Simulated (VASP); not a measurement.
**BaZrO3: 7 runs along one coordinate**

System: BaZrO3 (Pm-3m, 5 atoms in the cell).
Method: Kohn-Sham DFT of a periodic cell, PBEsol, VASP PAW PBE potentials, recommended, no spin polarisation (VASP 6.6.1).

The 7 runs differ only in the geometry, by an even scaling of the cell at fixed fractional positions. The structure derives from an entry of the Crystallography Open Database.

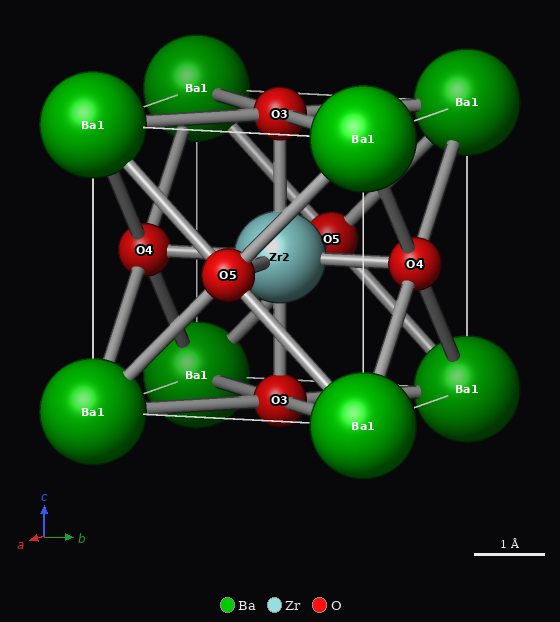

Figure 1. The structure of run 4 (ball-and-stick view of the cell of the calculation, seen slightly off an axis; atoms are numbered from 1 in the order of the input).

### INCAR of run 4
```
SYSTEM = BaZrO3
PREC = Accurate
ENCUT = 520
EDIFF = 1E-7
ISMEAR = -1
SIGMA = 0.05
LREAL = .FALSE.
LASPH = .TRUE.
NELM = 60
ALGO = Normal
ISIF = 2
LWAVE = .FALSE.
LCHARG = .FALSE.
GGA = PS
NBANDS = 28
KPAR = 2
```

### KPOINTS of run 4
```
Automatic mesh
0
G
  6 6 6
  0 0 0
```

### POSCAR of run 4
```
BaZrO3
1.0
    4.1913400000      0.0000000000      0.0000000000
    0.0000000000      4.1913400000      0.0000000000
    0.0000000000      0.0000000000      4.1913400000
Ba Zr O
1 1 3
Direct
    0.0000000000      0.0000000000      0.0000000000
    0.5000000000      0.5000000000      0.5000000000
    0.5000000000      0.5000000000      0.0000000000
    0.5000000000      0.0000000000      0.5000000000
    0.0000000000      0.5000000000      0.5000000000
```

Command:
```bash
cat potpaw_PBE.64/Ba_sv/POTCAR potpaw_PBE.64/Zr_sv/POTCAR potpaw_PBE.64/O/POTCAR > POTCAR
mpirun -np 2 vasp_std > vasp.out
```

Run 6 differs from it as follows:
```diff
-    4.1913400000      0.0000000000      0.0000000000
-    0.0000000000      4.1913400000      0.0000000000
-    0.0000000000      0.0000000000      4.1913400000
+    4.2464955356      0.0000000000      0.0000000000
+    0.0000000000      4.2464955356      0.0000000000
+    0.0000000000      0.0000000000      4.2464955356
```

### Results, with one run withheld

```csv
run,volume per atom (Å³),"free energy per atom, from the lowest run given (meV)",pressure (GPa),gap on the mesh (eV)
1,13.843,30.49,11.43,3.23
2,14.137,13.16,7.16,3.19
3,14.432,3.23,3.34,3.15
4,14.726,0.00,−0.10,3.11
5,15.021,2.75,−3.17,3.07
6,15.315,?,?,?
7,15.610,23.79,−8.40,2.98
```

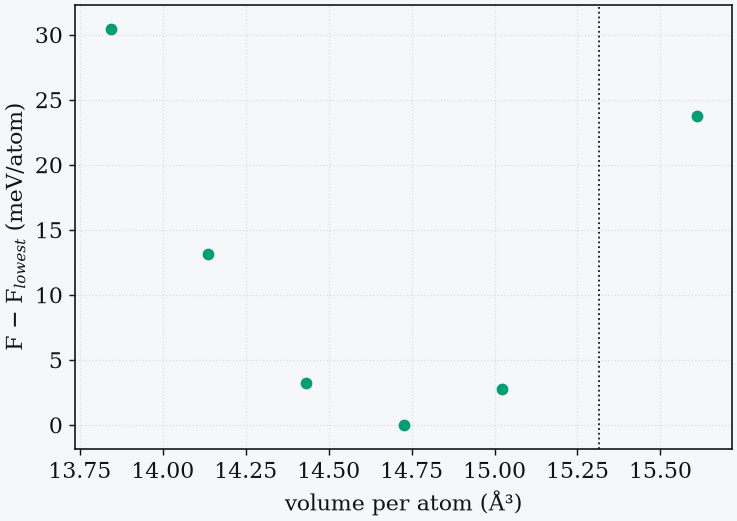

Figure 2. Free energy per atom of the runs given; the dotted line marks run 6.

Fit the runs given and predict run 6.

A cubic polynomial in V^(−2/3) (the Birch–Murnaghan form), fitted to the 6 runs given, misses them by under 0.01 meV per atom. With x = V^(−2/3) − 0.16733 Å⁻², it reads F = 0.52913 + 1136.4 x + 6.086e+05 x² + 8.4015e+05 x³ (meV per atom). At run 6 it gives 10.85 meV per atom, and the run itself gives 10.87. The slope of the fit gives a pressure −dF/dV of −5.77 GPa there, and the run prints −5.93 GPa. The two needn't agree exactly: the fit is approximate, and the printed stress carries an error of its own. The fit has its minimum at 14.733 Å³ per atom, where V d²F/dV² gives 162 GPa: the bulk modulus at this level, since symmetry fixes the shape and the positions. The gap on the mesh goes, without turning, from 3.23 eV in run 1 to 2.98 eV in run 7; run 6 has 3.02 eV. These are gaps of this functional on this mesh, which can miss the band edges; they aren't the measured gap.

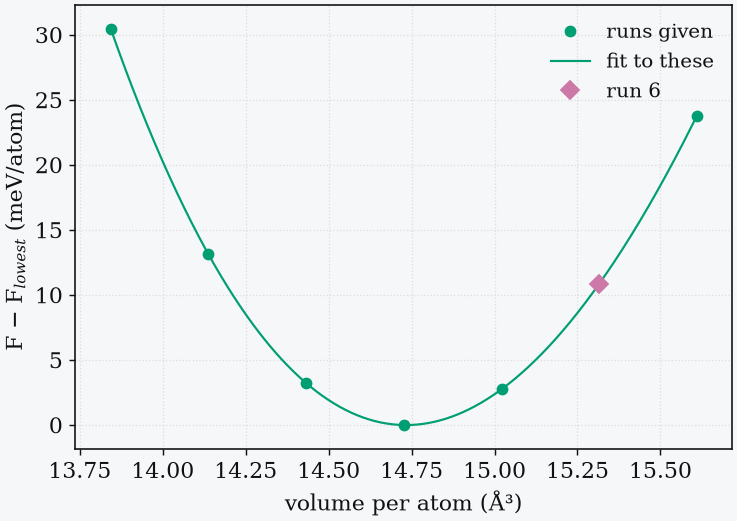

Figure 3. The fit and the withheld run.

### OSZICAR and lines of OUTCAR (run 6)
```
N       E                     dE             d eps       ncg     rms          rms(c)
DAV:   1     0.306537714358E+03    0.30654E+03   -0.21828E+04  1120   0.140E+03
DAV:   2    -0.293676905868E+02   -0.33591E+03   -0.32756E+03  1368   0.347E+02
DAV:   3    -0.499975783932E+02   -0.20630E+02   -0.20544E+02  1768   0.811E+01
DAV:   4    -0.505468520711E+02   -0.54927E+00   -0.54845E+00  1556   0.107E+01
DAV:   5    -0.505581298591E+02   -0.11278E-01   -0.11277E-01  1572   0.115E+00    0.269E+01
DAV:   6    -0.438066219590E+02    0.67515E+01   -0.35211E+01  1332   0.355E+01    0.123E+01
DAV:   7    -0.436168222699E+02    0.18980E+00   -0.27096E+00  1544   0.899E+00    0.736E+00
DAV:   8    -0.435718036144E+02    0.45019E-01   -0.37829E-01  1372   0.430E+00    0.694E-01
DAV:   9    -0.435684779914E+02    0.33256E-02   -0.49853E-02  1592   0.126E+00    0.552E-01
DAV:  10    -0.435691464139E+02   -0.66842E-03   -0.13936E-02  1532   0.943E-01    0.246E-01
DAV:  11    -0.435687644787E+02    0.38194E-03   -0.20486E-03  1372   0.372E-01    0.336E-02
DAV:  12    -0.435687936451E+02   -0.29166E-04   -0.14914E-04  1388   0.812E-02    0.438E-02
DAV:  13    -0.435687868146E+02    0.68305E-05   -0.24130E-05  1568   0.351E-02    0.359E-03
DAV:  14    -0.435687870025E+02   -0.18792E-06   -0.20796E-06  1396   0.103E-02    0.378E-03
DAV:  15    -0.435687869415E+02    0.61040E-07   -0.31861E-07  1412   0.456E-03
   1 F= -.43568787E+02 E0= -.43568787E+02  d E =-.744879E-10
[... from OUTCAR:]
  free energy    TOTEN  =       -43.56878694 eV
  energy without entropy =      -43.56878694  energy(sigma->0) =      -43.56878694
 E-fermi :   4.4165     XC(G=0): -10.8242     alpha+bet :-13.3534
  free  energy   TOTEN  =       -43.5687869415 eV
  energy  without entropy=      -43.5687869414  energy(sigma->0) =      -43.56878694
```

Wall-clock times with 5 atoms in the input: PBEsol single point, 28 s; PBEsol equation of state (6 runs), 28 to 31 s each. They ran on 2 MPI ranks of AMD EPYC 7R43 (Zen 3). The times give a sense of scale, and aren't a controlled comparison. The hosts were shared with other jobs.
